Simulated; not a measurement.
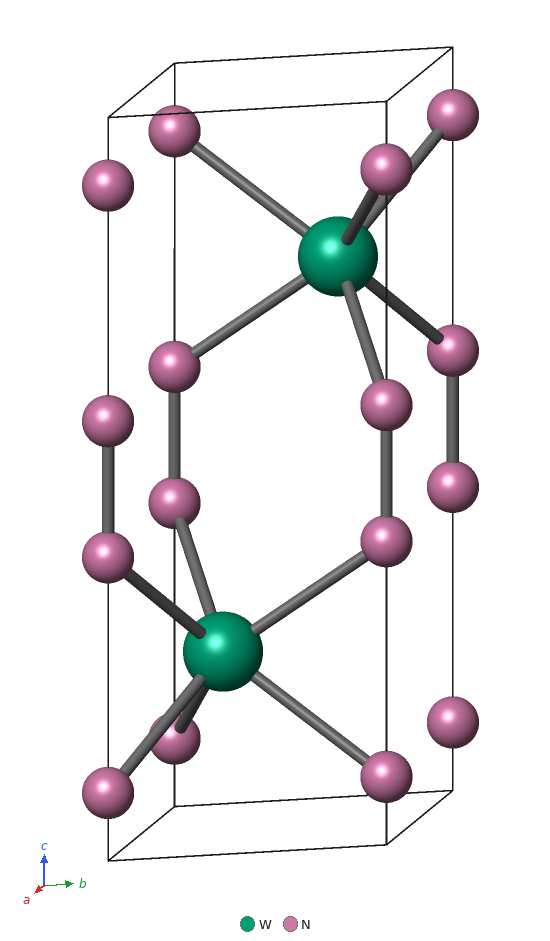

This ball-and-stick model is shown slightly off an axis. Atoms at the boundary of the conventional unit cell (the box) are drawn once for each face, edge or corner they touch.

### Find the formula by counting the atoms in the cell.

WN₂. The cell holds 2 W, 4 N, counting shared atoms by their share.

### Give the space group.

P6_3/mmc (No. 194), with W on 2d and N on 4e.

### What extended units do the bonds make?

The bonds build a three-dimensional framework.

The cell started as a structure listed in the Materials Project. It was relaxed at fixed volume with the program, DFT PBE, scalar-relativistic, plane waves, PAW.

At this level of theory the cell isn't at rest (stretched, at -27 GPa), so its distances can differ from those at equilibrium, the more so the softer the solid.

Time and hardware: the PBE fixed-volume relaxation behind this (6 atoms in its input) needed 59 s of wall time on one thread of Intel Xeon Platinum 8259CL (Skylake/Cascade Lake), with a peak memory of 0.46 GiB. The host was shared, so the time is rough. The program was a development build.
